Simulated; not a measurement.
MnCO₃ (space group R-3c, No. 167): coordinates from a relaxation with DFT, PAW plane waves, pbe.

```
Mn C O
1.0
     4.80040    0.00000    0.00000
    -2.40020    4.15727    0.00000
     0.00000    0.00000   15.79561
Mn C O
6 6 18
Direct
  0.33333 0.66667 0.66667
  0.66667 0.33333 0.83333
  0.00000 0.00000 0.00000
  0.33333 0.66667 0.16667
  0.66667 0.33333 0.33333
  0.00000 0.00000 0.50000
  0.33333 0.66667 0.91667
  0.00000 0.00000 0.75000
  0.00000 0.00000 0.25000
  0.66667 0.33333 0.08333
  0.66667 0.33333 0.58333
  0.33333 0.66667 0.41667
  0.60337 0.66667 0.91667
  0.33333 0.93670 0.91667
  0.06330 0.39663 0.91667
  0.72997 0.00000 0.75000
  0.00000 0.72997 0.75000
  0.27003 0.27003 0.75000
  0.27003 0.00000 0.25000
  0.00000 0.27003 0.25000
  0.72997 0.72997 0.25000
  0.39663 0.33333 0.08333
  0.66667 0.06330 0.08333
  0.93670 0.60337 0.08333
  0.93670 0.33333 0.58333
  0.66667 0.60337 0.58333
  0.39663 0.06330 0.58333
  0.06330 0.66667 0.41667
  0.33333 0.39663 0.41667
  0.60337 0.93670 0.41667
```

Bonds are taken as C–O below 1.5 Å and Mn–O below 2.5 Å. Simplification: prune 0- and 1-connected atoms, fold 2-connected ones into links.

What net does this leave?

The result is a trinodal (3,3,6)-connected, three-periodic net: C is a 3-connected node; O is a 3-connected node; Mn is a 6-connected node, in the ratio 1:3:1. It is a single net, without interpenetration.

```tsv
node	links	point symbol	coordination sequence
C	3	6³	3 6 27 38 93 90 189 164 315 260
O	3	6³	3 12 21 56 65 140 129 250 215 398
Mn	6	6⁶·8⁶·10³	6 12 36 44 102 98 198 174 330 272
```

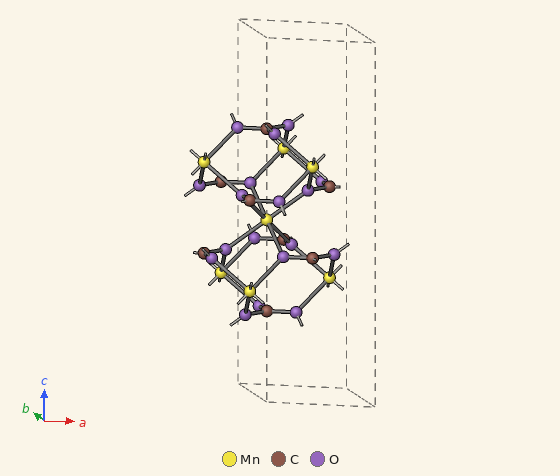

Nodes are coloured by element. Edges to nodes outside the piece are drawn as stubs.

The run behind this (10 atoms in its input) took 7.3 min of wall time on 2 threads of Intel Xeon Platinum 8375C (Ice Lake), with a peak memory of 0.87 GiB. Command: `dft run input.yaml --threads 2 --pin off --max-ram 4096MiB --backend cpu --events-out ev --progress --plain --runs-dir out`. The host was shared, and the program was a development build.
